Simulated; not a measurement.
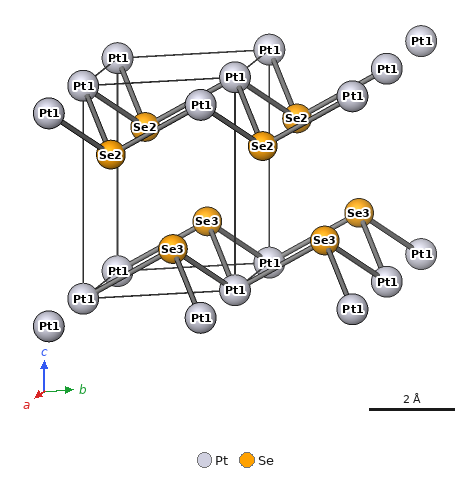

Fig. 1: The structure (ball-and-stick view of the cell of the calculation, repeated 2 × 2 × 1, seen slightly off an axis; atoms are numbered from 1 in the order of the input). Near neighbours in the crystal (not all of them lie inside the picture): Pt has 6 Se at 2.53 Å; Se has 3 Pt at 2.53 Å.

# Two runs on PtSe2

System: PtSe2 (3 atoms in the cell).
Method of run 1: Kohn-Sham DFT of a periodic cell, RPBE with D3(BJ), built-in PAW, no spin polarisation.

The structure derives from an entry of the Crystallography Open Database. Text and figures count atoms from 1; the logs count them from 0 in places.

**The input, run 1**
```yaml
crystal:
  lattice:
    - [3.7730056198, 0.0, 0.0]
    - [-1.8865028099, 3.2675187154, 0.0]
    - [0.0, 0.0, 5.1286129021]
  atoms:
    - { symbol: Pt, position: [0.0, 0.0, 0.0] }
    - { symbol: Se, position: [0.6666666667, 0.3333333333, 0.75] }
    - { symbol: Se, position: [0.3333333333, 0.6666666667, 0.25] }
hamiltonian:
  xc: rpbe
  pseudopotentials: { kind: paw }
  dispersion: d3bj
kpoints:
  mp_grid: { grid: [8, 8, 5] }
scf:
  occupations: { method: fermi_dirac, width: 0.05 }
output:
  forces: true
  stress: true
  eigenvalues: true
  write_density: true
  write_potential: true
  elf: true
  volumetric_format: npy
```

Launched with:
```bash
dft run input.yaml --threads 2 --pin off --max-ram 5120MiB --backend cpu --events-out ev --progress --plain --runs-dir out
```

Hardware: 2 threads of Arm Neoverse N1, 24 GiB of memory available, shared host.

**Output, shortened to warnings, some set-up lines, iterations and results (run 1)**
```
Basis set: ecut = 420 eV, 1253 PW (Γ), exchange–correlation on 54×54×72 points (8 copies of the dense FFT grid, shifted against one another)
Symmetry: 12 space group operations
k-points: 40 of 320
Initial density: superposition of atomic densities (neutral atoms: chi_scale 0, normalization atom), corrected by the library's trained network
[...]
SCF iter   1: F=—  HF=-23494.077711 eV  |F-HF|=—  |Δ(HF+E_count)|=         —  Δρ=2.85e-3  dr2=2.61e-3  ethr=1.77e-3  ⟨swp⟩=6.2  Hψ=4721  notcnv=0
SCF iter   2: F=—  HF=-23494.079933 eV  |F-HF|=—  |Δ(HF+E_count)|=   2.22e-3  Δρ=1.61e-3  dr2=1.16e-3  ethr=5.21e-6  ⟨swp⟩=3.0  Hψ=2786  notcnv=0
SCF iter   3: F=—  HF=-23494.080835 eV  |F-HF|=—  |Δ(HF+E_count)|=   9.01e-4  Δρ=7.83e-4  dr2=8.89e-4  ethr=2.32e-6  ⟨swp⟩=2.0  Hψ=1752  notcnv=0
SCF iter   4: F=—  HF=-23494.080663 eV  |F-HF|=—  |Δ(HF+E_count)|=   1.72e-4  Δρ=1.70e-4  dr2=3.08e-5  ethr=1.78e-6  ⟨swp⟩=2.0  Hψ=1497  notcnv=0
SCF iter   5: F=—  HF=-23494.080636 eV  |F-HF|=—  |Δ(HF+E_count)|=   2.69e-5  Δρ=5.35e-5  dr2=9.34e-7  ethr=6.17e-8  ⟨swp⟩=2.6  Hψ=1964  notcnv=0
SCF iter   6: F=-23494.080638 eV  HF=-23494.080638 eV  |F-HF|=4.78e-8  |Δ(HF+E_count)|=   1.97e-6  Δρ=8.79e-6  dr2=5.61e-8  ethr=2.00e-10  ⟨swp⟩=6.7  Hψ=8158  notcnv=0
SCF 1 converged in 6 iterations: F = -23494.080638 eV  dr2 = 5.61e-8
SCF converged after 6 iterations
Free energy (F): -23494.080638 eV
Harris-Foulkes:  -23494.080638 eV  (|F-HF|=4.78e-8)
Internal energy: -23494.075939 eV  (E = F + TS)
E sigma→0 (E₀):  -23494.078289 eV
Entropy (-TS):   -0.004699 eV (-1.566 meV/atom)
Fermi energy:    12.679162 eV
--- Per-component energies (eV) ---
  E_band       = -984.633870
  E_kinetic    = 873.390735
  E_local      = -6909.358450  (includes V_loc(G=0)·N_el)
  E_nonlocal   = -994.521570
  E_hartree    = 3196.611169
  E_xc         = -470.707780
  E_vxc        = -498.965890  (∫ρ·V_xc dr)
  E_paw        = -13302.339732  (= ΣΔE_a)
  E_vpaw       = 151.616729  (= ΣTr[D̂ρ^β])
  E_aug_tail   = -0.000972  (compensation charges beyond the density's cutoff)
  E_ewald      = -5880.550821
  E_disp       = -6.011999  (pairwise vdW)
  E_core_change = -0.586519  (= ΣΔE_core)
  E_smearing   = -0.004699  (= −TS)
  E_closure    = -0.000000  (closes the sum)
  Σ components = -23494.080638   (vs F -23494.080638, Δ=0.00e0)
--- Forces (eV/Å), atoms counted from 1 ---
  atom   1  Pt     0.00000000     0.00000000     0.00000000
  atom   2  Se     0.00000000    -0.00000000     0.21612525
  atom   3  Se    -0.00000000     0.00000000    -0.21612525
  max |Σ_I F_I| component: 6.31e-30 eV/Å
--- Stress (GPa, compression-positive) ---
      -14.692174      -0.000000      -0.000000
       -0.000000     -14.692174       0.000000
       -0.000000       0.000000     -12.446291
  P = ⅓ Tr σ = -13.9435 GPa (-139.435 kbar)
```

The input of run 2 differs as follows (lines with − go, lines with + come):
```diff
-    - [3.7730056198, 0.0, 0.0]
-    - [-1.8865028099, 3.2675187154, 0.0]
-    - [0.0, 0.0, 5.1286129021]
+    - [3.724, 0.0, 0.0]
+    - [-1.862, 3.2250786037, 0.0]
+    - [0.0, 0.0, 5.062]
```

Predict how the results change.

With the same functional and potentials, run 2 lies 61.3 meV per atom lower. The pressure goes from −13.94 to −10.12 GPa. The largest force goes from 0.216 to 0.293 eV/Å. The volume per atom goes from 21.08 to 20.27 Å³. The cell is scaled evenly with the atoms at fixed fractional positions, so −ΔP/Δ ln V estimates the bulk modulus midway between the two volumes: about 97 GPa. The number of SCF iterations is the same. The plane waves at Γ go from 1253 to 1205.

**Output, shortened to warnings, some set-up lines, iterations and results (run 2)**
```
Basis set: ecut = 420 eV, 1205 PW (Γ), exchange–correlation on 50×50×72 points (8 copies of the dense FFT grid, shifted against one another)
Symmetry: 12 space group operations
k-points: 40 of 320
Initial density: superposition of atomic densities (neutral atoms: chi_scale 0, normalization atom), corrected by the library's trained network
[...]
SCF iter   1: F=—  HF=-23494.261855 eV  |F-HF|=—  |Δ(HF+E_count)|=         —  Δρ=2.96e-3  dr2=2.70e-3  ethr=1.77e-3  ⟨swp⟩=6.0  Hψ=4728  notcnv=0
SCF iter   2: F=—  HF=-23494.264729 eV  |F-HF|=—  |Δ(HF+E_count)|=   2.87e-3  Δρ=6.62e-4  dr2=2.83e-4  ethr=5.39e-6  ⟨swp⟩=2.0  Hψ=2557  notcnv=0  defer=5
SCF iter   3: F=—  HF=-23494.264569 eV  |F-HF|=—  |Δ(HF+E_count)|=   1.60e-4  Δρ=2.88e-4  dr2=8.68e-5  ethr=5.65e-7  ⟨swp⟩=2.0  Hψ=2044  notcnv=0  defer=5
SCF iter   4: F=—  HF=-23494.264512 eV  |F-HF|=—  |Δ(HF+E_count)|=   5.66e-5  Δρ=7.42e-5  dr2=3.93e-6  ethr=1.74e-7  ⟨swp⟩=2.0  Hψ=2035  notcnv=0  defer=5
SCF iter   5: F=—  HF=-23494.264510 eV  |F-HF|=—  |Δ(HF+E_count)|=   2.10e-6  Δρ=2.34e-5  dr2=3.89e-7  ethr=7.86e-9  ⟨swp⟩=2.0  Hψ=2040  notcnv=0  defer=5
SCF iter   6: F=-23494.264510 eV  HF=-23494.264510 eV  |F-HF|=2.13e-8  |Δ(HF+E_count)|=   7.57e-8  Δρ=5.17e-6  dr2=1.08e-8  ethr=2.00e-10  ⟨swp⟩=9.3  Hψ=8273  notcnv=0
SCF 1 converged in 6 iterations: F = -23494.264510 eV  dr2 = 1.08e-8
SCF converged after 6 iterations
Free energy (F): -23494.264510 eV
Harris-Foulkes:  -23494.264510 eV  (|F-HF|=2.13e-8)
Internal energy: -23494.259676 eV  (E = F + TS)
E sigma→0 (E₀):  -23494.262093 eV
Entropy (-TS):   -0.004835 eV (-1.612 meV/atom)
Fermi energy:    13.483235 eV
--- Per-component energies (eV) ---
  E_band       = -952.905818
  E_kinetic    = 876.248837
  E_local      = -6787.946989  (includes V_loc(G=0)·N_el)
  E_nonlocal   = -994.724216
  E_hartree    = 3151.164560
  E_xc         = -471.917206
  E_vxc        = -500.633210  (∫ρ·V_xc dr)
  E_paw        = -13302.258919  (= ΣΔE_a)
  E_vpaw       = 151.825405  (= ΣTr[D̂ρ^β])
  E_aug_tail   = -0.000970  (compensation charges beyond the density's cutoff)
  E_ewald      = -5957.935364
  E_disp       = -6.302889  (pairwise vdW)
  E_core_change = -0.586519  (= ΣΔE_core)
  E_smearing   = -0.004835  (= −TS)
  E_closure    = 0.000000  (closes the sum)
  Σ components = -23494.264510   (vs F -23494.264510, Δ=0.00e0)
--- Forces (eV/Å), atoms counted from 1 ---
  atom   1  Pt    -0.00000000    -0.00000000     0.00000000
  atom   2  Se     0.00000000    -0.00000000    -0.29316755
  atom   3  Se    -0.00000000     0.00000000     0.29316755
  max |Σ_I F_I| component: 1.11e-16 eV/Å
--- Stress (GPa, compression-positive) ---
      -10.293958       0.000000      -0.000000
       -0.000000     -10.293958       0.000000
       -0.000000       0.000000      -9.771070
  P = ⅓ Tr σ = -10.1197 GPa (-101.197 kbar)
```

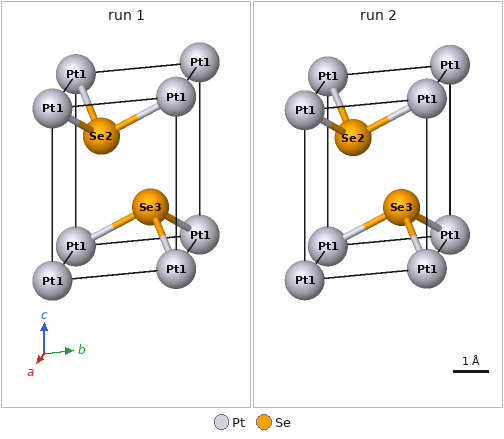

Fig. 2: The two input geometries at one scale (ball-and-stick view of the cell of the calculation, seen slightly off an axis). The atoms keep their places relative to the cell (all moves are under 0.005 Å). The drawn cell changes as follows: a = b 3.773 → 3.724 Å (−1.3 %), c 5.129 → 5.062 Å (−1.3 %); the volume changes by −3.8 %. Among the contacts that change: Pt1–Se2 2.528 → 2.495 Å.

**The two runs side by side**

| quantity | run 1 | run 2 |
| --- | --- | --- |
| outcome | converged | converged |
| free energy per atom (eV) | −7831.3602 | −7831.4215 |
| energy per atom, smearing taken to zero (eV) | −7831.3594 | −7831.4207 |
| gap on the mesh (eV) | 0.00 | 0.00 |
| pressure (GPa) | −13.94 | −10.12 |
| volume per atom (Å³) | 21.08 | 20.27 |
| largest force (eV/Å) | 0.216 | 0.293 |
| SCF iterations | 6 | 6 |
| irreducible k-points | 40 | 40 |
| plane waves at Γ | 1253 | 1205 |
| wall time (shared host) | 4.4 s | 4.2 s |

For both runs: Points of doubt noted for this run: forces on files of another functional. Spin–orbit coupling is left out, which matters for Pt. For run 1: The cell is under a tension of 13.9 GPa at this level, so it is not at its volume of zero pressure. For run 2: The cell is under a tension of 10.1 GPa at this level, so it is not at its volume of zero pressure.
